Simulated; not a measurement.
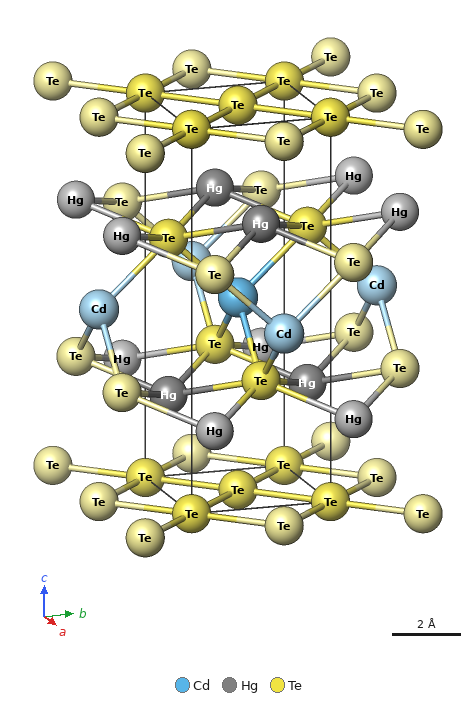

Fig. 1: The input geometry (ball-and-stick view of the cell of the calculation, seen slightly off an axis; neighbours outside the cell are drawn fainter). Near neighbours in the crystal (not all of them lie inside the picture): Cd has 4 Te at 2.94 Å; Hg has 4 Te at 3.17 Å; Te has 2 Cd at 2.94 Å and 4 Hg at 3.17 Å; Te has 4 Te at 3.06 Å.

Geometry relaxation of CdHg$_{2}$Te$_{4}$ (part 1 of 2)

- system: CdHg$_{2}$Te$_{4}$ (7 atoms in the cell)
- method: DFT LDA, scalar-relativistic, plane waves, PAW, PAW set soft_1, no spin polarisation

The structure derives from a Materials Project entry.

Log:
```
Warning: [file] the record states the generating functional pbe (its physics header spells it `PBE`), which answers neither for hamiltonian.xc's functional nor for the lda family's — results may be inconsistent (PPs are generated against a specific XC)
Warning: [file] the record states the generating functional pbe (its physics header spells it `PBE`), which answers neither for hamiltonian.xc's functional nor for the lda family's — results may be inconsistent (PPs are generated against a specific XC)
Warning: [file] the record states the generating functional pbe (its physics header spells it `PBE`), which answers neither for hamiltonian.xc's functional nor for the lda family's — results may be inconsistent (PPs are generated against a specific XC)
Engine: dft, aarch64-unknown-linux-gnu
Pseudopotentials: kind: paw
Pseudopotential: Cd, paw, valence charge 20, recommended cutoff 420 eV (normal), [file]
Pseudopotential: Hg, paw, valence charge 20, recommended cutoff 420 eV (normal), [file]
Pseudopotential: Te, paw, valence charge 16, recommended cutoff 420 eV (normal), [file]
Functional definition: SPW92
  exchange = slater_x
  correlation = pw_c
Crystal: 7 atoms, lattice volume = 220.463 Å³
Basis set: ecut = 420 eV, 4319 PW (Γ)
Bands: 75, of which v1, the nominal top of the filled ones, is band 62 counted from 1 (61 counted from 0)
Symmetry: 8 space group operations
Space group: P-4m2 (ITA 115), of the structure as read, at distance tolerance 6.0e-5 Å
k-points: 45 of 256 (time reversal used)
Non-local potential: Cd, projectors of the file, l = 0: 3, l = 1: 2, l = 2: 2, l = 3: 1
Non-local potential: Hg, projectors of the file, l = 0: 3, l = 1: 2, l = 2: 2, l = 3: 1
Non-local potential: Te, projectors of the file, l = 0: 2, l = 1: 2, l = 2: 2, l = 3: 1
PAW form: soft (Blöchl's): semilocal exchange-correlation on the pseudo side does not see the compensation charge
PAW frozen core: Cd, regenerated for the run's functional, and the local potential with it (the file was generated under x = pbe(κ = 0.804, μ = 0.2195149727645171), c = pbe(β = 0.06672455060314922))
PAW frozen core: Hg, regenerated for the run's functional, and the local potential with it (the file was generated under x = pbe(κ = 0.804, μ = 0.2195149727645171), c = pbe(β = 0.06672455060314922))
PAW frozen core: Te, regenerated for the run's functional, and the local potential with it (the file was generated under x = pbe(κ = 0.804, μ = 0.2195149727645171), c = pbe(β = 0.06672455060314922))
PAW one-centre angular grid: Cd, 590 points (default); XC on 64 Gauss nodes
PAW one-centre angular grid: Hg, 590 points (default); XC on 64 Gauss nodes
PAW one-centre angular grid: Te, 590 points (default); XC on 64 Gauss nodes
Initial density: superposition of atomic densities (chi_scale 0.1, normalization cell, long waves kept (reshape's long-wave potential 0.89 eV rms))
Initial wavefunctions: pseudopotential atomic-orbital guess
Functional: x = slater, c = lda
SCF iter   1: F=—  HF=-62477.931582 eV  |F-HF|=—  |Δ(HF+E_count)|=         —  Δρ=3.33e-2  dr2=3.45e1  ethr=3.10e-3  ⟨swp⟩=7.8  Hψ=14298  notcnv=0  defer=37
preconditioner: auto → LDOS  [metal: Δε(μ)=0.028 eV  Ē_g=9.970 eV  σ=0.100 eV  W_gap=0.15  n_scr=56 (ndim 8)  ℏωp=19.4 eV  f_vac=0.035  D(μ)=3.68/eV (n_scr^D=18)  β→1.0]
SCF iter   2: F=—  HF=-62475.597723 eV  |F-HF|=—  |Δ(HF+E_count)|=    2.33e0  Δρ=2.98e-2  dr2=4.10e0  ethr=3.10e-3  ⟨swp⟩=3.5  Hψ=7235  notcnv=0  defer=287
SCF iter   3: F=—  HF=-62474.669991 eV  |F-HF|=—  |Δ(HF+E_count)|=   9.28e-1  Δρ=7.59e-3  dr2=2.23e-1  ethr=3.10e-3  ⟨swp⟩=3.1  Hψ=5650  notcnv=0  defer=275
SCF iter   4: F=—  HF=-62474.611656 eV  |F-HF|=—  |Δ(HF+E_count)|=   5.83e-2  Δρ=1.73e-3  dr2=8.16e-3  ethr=1.80e-4  ⟨swp⟩=2.1  Hψ=6874  notcnv=0  defer=280
SCF iter   5: F=—  HF=-62474.609549 eV  |F-HF|=—  |Δ(HF+E_count)|=   2.11e-3  Δρ=5.92e-4  dr2=9.86e-4  ethr=6.58e-6  ⟨swp⟩=2.0  Hψ=5785  notcnv=0  defer=280
SCF iter   6: F=—  HF=-62474.609302 eV  |F-HF|=—  |Δ(HF+E_count)|=   2.47e-4  Δρ=1.84e-4  dr2=1.72e-4  ethr=7.95e-7  ⟨swp⟩=2.0  Hψ=5774  notcnv=0  defer=280
SCF iter   7: F=—  HF=-62474.609264 eV  |F-HF|=—  |Δ(HF+E_count)|=   3.80e-5  Δρ=3.86e-5  dr2=3.56e-6  ethr=1.39e-7  ⟨swp⟩=2.0  Hψ=5744  notcnv=0  defer=280
SCF iter   8: F=—  HF=-62474.609241 eV  |F-HF|=—  |Δ(HF+E_count)|=   2.35e-5  Δρ=1.32e-5  dr2=3.81e-7  ethr=2.87e-9  ⟨swp⟩=2.0  Hψ=5777  notcnv=0  defer=280
SCF iter   9: F=-62474.609241 eV  HF=-62474.609241 eV  |F-HF|=1.10e-8  |Δ(HF+E_count)|=   2.59e-8  Δρ=2.87e-6  dr2=2.41e-8  ethr=8.06e-11  ⟨swp⟩=15.5  Hψ=18959  notcnv=0
SCF 1 converged in 9 iterations: F = -62474.609241 eV  dr2 = 2.41e-8
  greatest PAW one-centre occupation: 1.001 electrons in one spin orbital (limit 2), on the Cd atom at site 0 (counted from 0), in its partial waves of l = 0
relax step   1: F+E_penalty+E_count = -62474.60924077 eV  Δ(F+E_penalty+E_count) = +0.000e0 eV  max|allowed force component| = 1.387e-1 eV/Å  Δτ_max = 0.0000 Å  P = -4.274 GPa  Ω = 220.463 Å³  (9 SCF iters, dr2 threshold 1.00e-7 eV, accepted)
Crystal: 7 atoms, lattice volume = 191.768 Å³
Basis set: ecut = 420 eV, 3717 PW (Γ)
Initial density: handed on by an earlier stage of this run
Initial wavefunctions: those handed on with the density
iter 1 solved again at ethr=3.70e-4 eV; its pass at ethr=3.10e-3 eV (dr2=4.59e-1 eV) is discarded
SCF iter   1: F=—  HF=-62474.974421 eV  |F-HF|=—  |Δ(HF+E_count)|=         —  Δρ=4.63e-3  dr2=4.63e-1  ethr=3.70e-4  ⟨swp⟩=2.6  Hψ=16329  notcnv=0
preconditioner: auto → LDOS  [metal: Δε(μ)=0.006 eV  Ē_g=10.429 eV  σ=0.100 eV  W_gap=0.03  n_scr=56 (ndim 8)  ℏωp=20.8 eV  f_vac=0.022  D(μ)=2.40/eV (n_scr^D=4)  β→1.0]
SCF iter   2: F=—  HF=-62474.961377 eV  |F-HF|=—  |Δ(HF+E_count)|=   1.30e-2  Δρ=4.92e-3  dr2=4.34e-1  ethr=3.70e-4  ⟨swp⟩=4.0  Hψ=5436  notcnv=0  defer=6
SCF iter   3: F=—  HF=-62474.915168 eV  |F-HF|=—  |Δ(HF+E_count)|=   4.62e-2  Δρ=9.75e-4  dr2=3.55e-3  ethr=3.50e-4  ⟨swp⟩=1.8  Hψ=4027  notcnv=0  defer=220
SCF iter   4: F=—  HF=-62474.915110 eV  |F-HF|=—  |Δ(HF+E_count)|=   5.72e-5  Δρ=6.34e-4  dr2=1.60e-3  ethr=2.86e-6  ⟨swp⟩=2.8  Hψ=5672  notcnv=0  defer=222
SCF iter   5: F=—  HF=-62474.914739 eV  |F-HF|=—  |Δ(HF+E_count)|=   3.72e-4  Δρ=1.54e-4  dr2=2.83e-4  ethr=1.29e-6  ⟨swp⟩=2.0  Hψ=4621  notcnv=0  defer=222
SCF iter   6: F=—  HF=-62474.914644 eV  |F-HF|=—  |Δ(HF+E_count)|=   9.48e-5  Δρ=6.24e-5  dr2=1.11e-5  ethr=2.28e-7  ⟨swp⟩=1.8  Hψ=3182  notcnv=0  defer=222
SCF iter   7: F=-62474.914641 eV  HF=-62474.914641 eV  |F-HF|=1.92e-7  |Δ(HF+E_count)|=   2.91e-6  Δρ=1.14e-5  dr2=3.37e-7  ethr=5.65e-10  ⟨swp⟩=12.0  Hψ=20578  notcnv=0
SCF 2 converged in 7 iterations: F = -62474.914641 eV  dr2 = 3.37e-7
relax step   2: F+E_penalty+E_count = -62474.91464086 eV  Δ(F+E_penalty+E_count) = -3.054e-1 eV  max|allowed force component| = 1.978e-1 eV/Å  Δτ_max = 0.0301 Å  P = +1.975 GPa  Ω = 191.768 Å³  energy of the carried Pulay correction = +7.482e-3 eV  (7 SCF iters, dr2 threshold 7.00e-7 eV, accepted)
Crystal: 7 atoms, lattice volume = 195.854 Å³
Basis set: ecut = 420 eV, 3753 PW (Γ)
iter 1 solved again at ethr=4.17e-5 eV; its pass at ethr=3.10e-3 eV (dr2=5.17e-2 eV) is discarded
SCF iter   1: F=—  HF=-62475.003228 eV  |F-HF|=—  |Δ(HF+E_count)|=         —  Δρ=1.84e-3  dr2=5.17e-2  ethr=4.17e-5  ⟨swp⟩=2.4  Hψ=17147  notcnv=0
preconditioner: auto → LDOS  [metal: Δε(μ)=0.066 eV  Ē_g=10.305 eV  σ=0.100 eV  W_gap=0.35  n_scr=56 (ndim 8)  ℏωp=20.6 eV  f_vac=0.027  D(μ)=2.31/eV (n_scr^D=4)  β→1.0]
SCF iter   2: F=—  HF=-62474.999672 eV  |F-HF|=—  |Δ(HF+E_count)|=   3.56e-3  Δρ=9.76e-4  dr2=1.52e-2  ethr=4.17e-5  ⟨swp⟩=2.0  Hψ=4051  notcnv=0
SCF iter   3: F=—  HF=-62474.998068 eV  |F-HF|=—  |Δ(HF+E_count)|=   1.60e-3  Δρ=4.63e-4  dr2=2.25e-3  ethr=1.23e-5  ⟨swp⟩=2.0  Hψ=4346  notcnv=0
SCF iter   4: F=—  HF=-62474.997714 eV  |F-HF|=—  |Δ(HF+E_count)|=   3.54e-4  Δρ=7.37e-5  dr2=3.95e-5  ethr=1.81e-6  ⟨swp⟩=2.0  Hψ=4234  notcnv=0
SCF iter   5: F=—  HF=-62474.997660 eV  |F-HF|=—  |Δ(HF+E_count)|=   5.39e-5  Δρ=2.47e-5  dr2=1.11e-6  ethr=3.18e-8  ⟨swp⟩=2.0  Hψ=4656  notcnv=0
SCF iter   6: F=-62474.997660 eV  HF=-62474.997660 eV  |F-HF|=9.37e-8  |Δ(HF+E_count)|=   1.58e-7  Δρ=6.92e-6  dr2=1.37e-7  ethr=5.65e-10  ⟨swp⟩=9.4  Hψ=15965  notcnv=0
SCF 3 converged in 6 iterations: F = -62474.997660 eV  dr2 = 1.37e-7
relax step   3: F+E_penalty+E_count = -62474.99765975 eV  Δ(F+E_penalty+E_count) = -8.302e-2 eV  max|allowed force component| = 4.415e-2 eV/Å  Δτ_max = 0.0552 Å  P = -0.255 GPa  Ω = 195.854 Å³  energy of the carried Pulay correction = +6.306e-3 eV  (6 SCF iters, dr2 threshold 7.00e-7 eV, accepted)
Crystal: 7 atoms, lattice volume = 194.536 Å³
iter 1 solved again at ethr=5.45e-7 eV; its pass at ethr=3.10e-3 eV (dr2=6.76e-4 eV) is discarded
SCF iter   1: F=—  HF=-62475.000943 eV  |F-HF|=—  |Δ(HF+E_count)|=         —  Δρ=4.62e-4  dr2=6.23e-4  ethr=5.45e-7  ⟨swp⟩=2.5  Hψ=16437  notcnv=0
preconditioner: auto → LDOS  [metal: Δε(μ)=0.036 eV  Ē_g=10.339 eV  σ=0.100 eV  W_gap=0.20  n_scr=56 (ndim 8)  ℏωp=20.6 eV  f_vac=0.025  D(μ)=2.78/eV (n_scr^D=16)  β→1.0]
SCF iter   2: F=—  HF=-62475.000854 eV  |F-HF|=—  |Δ(HF+E_count)|=   8.85e-5  Δρ=3.45e-4  dr2=2.81e-4  ethr=5.03e-7  ⟨swp⟩=2.0  Hψ=5900  notcnv=0
SCF iter   3: F=—  HF=-62475.000709 eV  |F-HF|=—  |Δ(HF+E_count)|=   1.46e-4  Δρ=6.80e-5  dr2=1.11e-5  ethr=2.27e-7  ⟨swp⟩=2.0  Hψ=5890  notcnv=0
SCF iter   4: F=—  HF=-62475.000705 eV  |F-HF|=—  |Δ(HF+E_count)|=   3.31e-6  Δρ=9.88e-6  dr2=5.26e-7  ethr=8.95e-9  ⟨swp⟩=2.0  Hψ=5855  notcnv=0
SCF iter   5: F=-62475.000705 eV  HF=-62475.000705 eV  |F-HF|=5.67e-8  |Δ(HF+E_count)|=   6.29e-8  Δρ=4.12e-6  dr2=6.84e-8  ethr=3.21e-10  ⟨swp⟩=8.8  Hψ=15014  notcnv=0
SCF 4 converged in 5 iterations: F = -62475.000705 eV  dr2 = 6.84e-8
relax step   4: F+E_penalty+E_count = -62475.00070526 eV  Δ(F+E_penalty+E_count) = -3.046e-3 eV  max|allowed force component| = 2.485e-2 eV/Å  Δτ_max = 0.0201 Å  P = +0.008 GPa  Ω = 194.536 Å³  energy of the carried Pulay correction = +6.681e-3 eV  (5 SCF iters, dr2 threshold 3.98e-7 eV, accepted)
Crystal: 7 atoms, lattice volume = 194.785 Å³
iter 1 solved again at ethr=3.16e-6 eV; its pass at ethr=3.10e-3 eV (dr2=3.92e-3 eV) is discarded
SCF iter   1: F=—  HF=-62475.001770 eV  |F-HF|=—  |Δ(HF+E_count)|=         —  Δρ=5.29e-4  dr2=3.65e-3  ethr=3.16e-6  ⟨swp⟩=2.4  Hψ=13258  notcnv=0
preconditioner: auto → LDOS  [metal: Δε(μ)=0.043 eV  Ē_g=10.344 eV  σ=0.100 eV  W_gap=0.24  n_scr=56 (ndim 8)  ℏωp=20.6 eV  f_vac=0.025  D(μ)=2.76/eV (n_scr^D=16)  β→1.0]
SCF iter   2: F=—  HF=-62475.001725 eV  |F-HF|=—  |Δ(HF+E_count)|=   4.47e-5  Δρ=4.79e-4  dr2=1.88e-3  ethr=2.94e-6  ⟨swp⟩=2.0  Hψ=4281  notcnv=0
SCF iter   3: F=—  HF=-62475.001402 eV  |F-HF|=—  |Δ(HF+E_count)|=   3.22e-4  Δρ=5.48e-5  dr2=4.97e-6  ethr=1.52e-6  ⟨swp⟩=2.0  Hψ=4276  notcnv=0
SCF iter   4: F=—  HF=-62475.001331 eV  |F-HF|=—  |Δ(HF+E_count)|=   7.14e-5  Δρ=1.80e-5  dr2=8.29e-7  ethr=4.01e-9  ⟨swp⟩=2.2  Hψ=5861  notcnv=0
SCF iter   5: F=-62475.001331 eV  HF=-62475.001331 eV  |F-HF|=1.03e-8  |Δ(HF+E_count)|=   2.23e-7  Δρ=4.95e-6  dr2=3.81e-8  ethr=3.11e-11  ⟨swp⟩=7.8  Hψ=17782  notcnv=0
SCF 5 converged in 5 iterations: F = -62475.001331 eV  dr2 = 3.81e-8
relax step   5: F+E_penalty+E_count = -62475.00133086 eV  Δ(F+E_penalty+E_count) = -6.256e-4 eV  max|allowed force component| = 1.614e-3 eV/Å  Δτ_max = 0.0259 Å  P = -0.011 GPa  Ω = 194.785 Å³  energy of the carried Pulay correction = +6.610e-3 eV  (5 SCF iters, dr2 threshold 3.86e-8 eV, accepted)
Initial wavefunctions: pseudopotential atomic-orbital guess (no wavefunctions were taken with the density)
iter 1 solved again at ethr=5.78e-7 eV; its pass at ethr=3.10e-3 eV (dr2=7.16e-4 eV) is discarded
SCF iter   1: F=—  HF=-62474.995844 eV  |F-HF|=—  |Δ(HF+E_count)|=         —  Δρ=1.86e-4  dr2=1.12e-5  ethr=5.78e-7  ⟨swp⟩=3.3  Hψ=22103  notcnv=0
preconditioner: auto → LDOS  [metal: Δε(μ)=0.023 eV  Ē_g=10.348 eV  σ=0.100 eV  W_gap=0.13  n_scr=56 (ndim 8)  ℏωp=20.6 eV  f_vac=0.025  D(μ)=2.85/eV (n_scr^D=16)  β→1.0]
SCF iter   2: F=—  HF=-62474.995843 eV  |F-HF|=—  |Δ(HF+E_count)|=   1.99e-7  Δρ=5.96e-5  dr2=4.94e-6  ethr=9.00e-9  ⟨swp⟩=2.0  Hψ=6173  notcnv=0
SCF iter   3: F=—  HF=-62474.995711 eV  |F-HF|=—  |Δ(HF+E_count)|=   1.32e-4  Δρ=2.35e-5  dr2=8.67e-7  ethr=3.98e-9  ⟨swp⟩=2.0  Hψ=6194  notcnv=0
SCF iter   4: F=—  HF=-62474.995711 eV  |F-HF|=—  |Δ(HF+E_count)|=   3.24e-7  Δρ=4.23e-6  dr2=3.17e-8  ethr=6.99e-10  ⟨swp⟩=2.0  Hψ=5998  notcnv=0
SCF iter   5: F=—  HF=-62474.995711 eV  |F-HF|=—  |Δ(HF+E_count)|=   1.26e-8  Δρ=9.54e-7  dr2=1.04e-9  ethr=2.55e-11  ⟨swp⟩=2.0  Hψ=5935  notcnv=0
SCF iter   6: F=—  HF=-62474.995711 eV  |F-HF|=—  |Δ(HF+E_count)|=  1.82e-10  Δρ=2.40e-7  dr2=1.19e-10  ethr=1.00e-12  ⟨swp⟩=2.0  Hψ=6127  notcnv=0
SCF iter   7: F=-62474.995711 eV  HF=-62474.995711 eV  |F-HF|=2.91e-11  |Δ(HF+E_count)|=    0.00e0  Δρ=5.51e-8  dr2=1.21e-11  ethr=1.00e-12  ⟨swp⟩=7.7  Hψ=13496  notcnv=0
SCF 6 converged in 7 iterations: F = -62474.995711 eV  dr2 = 1.21e-11
relax step   6: F+E_penalty+E_count = -62474.99571065 eV  Δ(F+E_penalty+E_count) = +5.620e-3 eV  max|allowed force component| = 1.700e-3 eV/Å  Δτ_max = 0.0000 Å  P = -0.027 GPa  Ω = 194.785 Å³  stress off target by 2.71e-2 GPa  SCF on the basis re-selected at this cell (its energy is not comparable with the rows above)  (7 SCF iters)
```

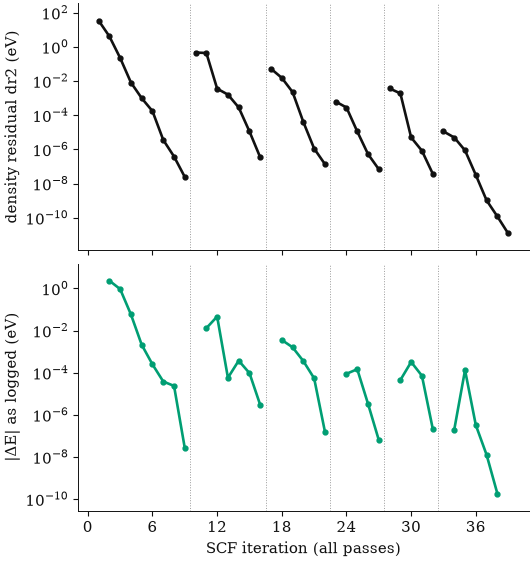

Fig. 2: Convergence of the self-consistent field: density residual dr2 and size of the energy change against the SCF iteration. The dotted lines part the SCF passes of the relaxation: geometry steps, rejected trials and re-solves on a re-selected basis. The 6 passes take 5 to 9 iterations each, 39 in all.

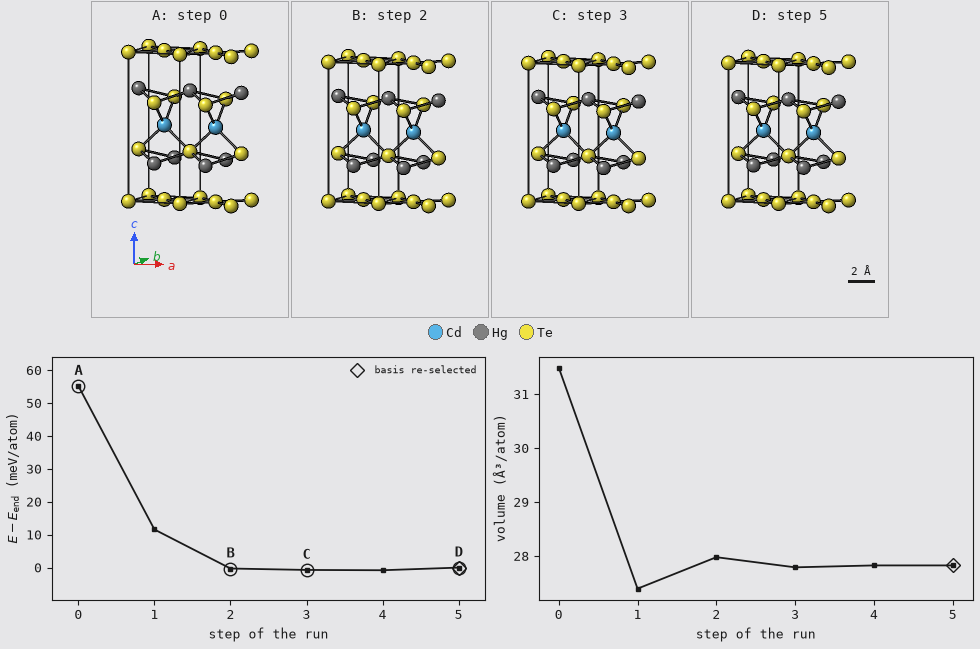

Fig. 3: Frames of the relaxation (ball-and-stick view of the cell of the calculation, repeated 2 × 1 × 1, seen slightly off an axis) above the curves, on which the letters mark them (the first geometry is step 0 here and step 1 in the log).

The LDA cell relaxation behind this (7 atoms in its input) needed 3.4 min (wall time) on 4 threads of Arm Neoverse N1, with a peak memory of 0.96 GiB. The command was `dft run input.yaml --threads 4 --pin off --max-ram 8192MiB --backend cpu --events-out ev --progress --plain --runs-dir out`. The host was shared, so the time is rough. The program was a development build.
